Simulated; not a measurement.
Consider YbMn2Sb2.

Input file:

```
crystal:
  lattice:
    - [4.4610241358, 0.0, 0.0]
    - [-2.2305120679, 3.8633602285, 0.0]
    - [0.0, 0.0, 7.3839529416]
  atoms:
    - { symbol: Yb, position: [0.0, 0.0, 0.0] }
    - { symbol: Mn, position: [0.3333333333, 0.6666666667, 0.6240041316], spin: 4.33 }
    - { symbol: Mn, position: [0.6666666667, 0.3333333333, 0.3759958684], spin: 4.33 }
    - { symbol: Sb, position: [0.3333333333, 0.6666666667, 0.2481915953] }
    - { symbol: Sb, position: [0.6666666667, 0.3333333333, 0.7518084047] }
basis:
  ecutwfc: 420
kpoints:
  mp_grid: { grid: [9, 9, 4] }
hamiltonian:
  xc: pbe
scf:
  occupations: { method: gaussian, width: 0.05 }
output:
  forces: true
  stress: true
  eigenvalues: true
  populations: true
  hubbard: { sites: [{ species: Yb, l: f }] }
  write_density: true
  write_potential: true
  elf: true
  volumetric_format: npy
magnetization:
  spin_polarized: true
relax:
  adjacent_minimum: "off"
  f_tol: 0.005
  max_steps: 80
  cell: { stress_tol: 0.05 }
```

Run with:

```sh
dft run input.yaml --threads 8 --pin off --max-ram 14336MiB --backend cpu --events-out ev --progress --plain --runs-dir out
```

Below, planes, directions and counts refer to the conventional cell (a = 4.46 Å, b = 4.46 Å, c = 7.38 Å, α = 90.00°, β = 90.00°, γ = 120.00°).

Space group P-3m1; the SCF solution may not be the lowest one; no Hubbard U on the f states and no spin–orbit coupling; the program warned that another magnetic order may lie lower; spin-polarised.

Theory: DFT PBE, scalar-relativistic, plane waves, PAW.

### Predict the valence pseudo-density, electron localisation function and spin density between the atoms.

Yb–Sb (3.16 Å): ρ at the midpoint is about 0.19 e/Å³; the ELF peaks at about 0.60 in the valence shell of Sb, 1.3 Å from its nucleus, and drops to about 0.10 between the two atoms.
The spin density sits on Mn: +4.0 μB (×2) in one cell of 5 atoms, with smaller moments on other sites: Yb (up to +0.05 μB): parallel moments (a ferromagnetic arrangement) in this solution. The cell of the calculation (5 atoms) carries 8.7 μB of net spin moment.

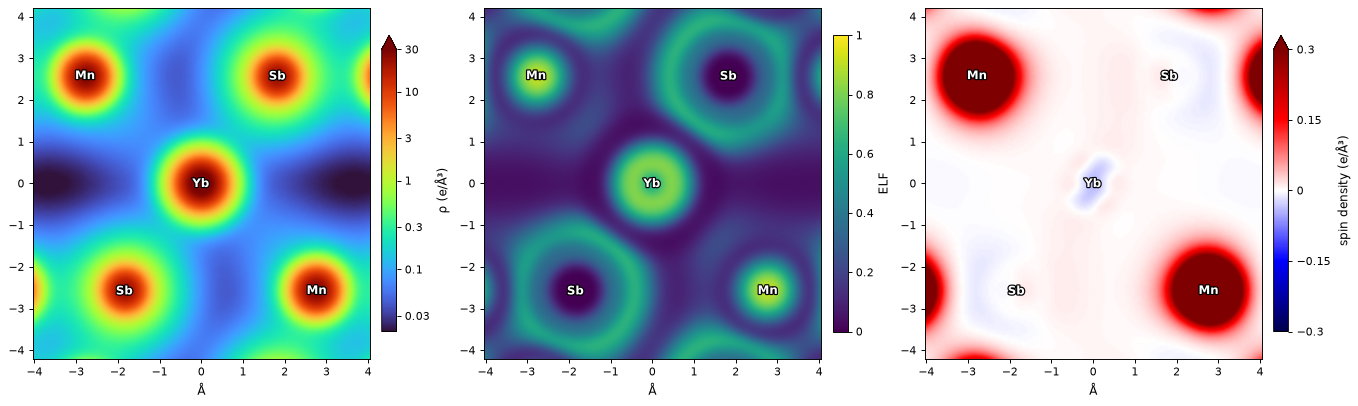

Computed valence pseudo-density, electron localisation function and spin density on the (110) plane of the conventional cell, in this order. 

The density is the valence pseudo-density of a PAW calculation; it isn't the true density close to the nuclei.

Timing: the PBE cell relaxation behind this (5 atoms in its input) took 21 s on 8 threads of Arm Neoverse V1, with a peak memory of 0.98 GiB. The host was shared with other jobs. The program was a development build.
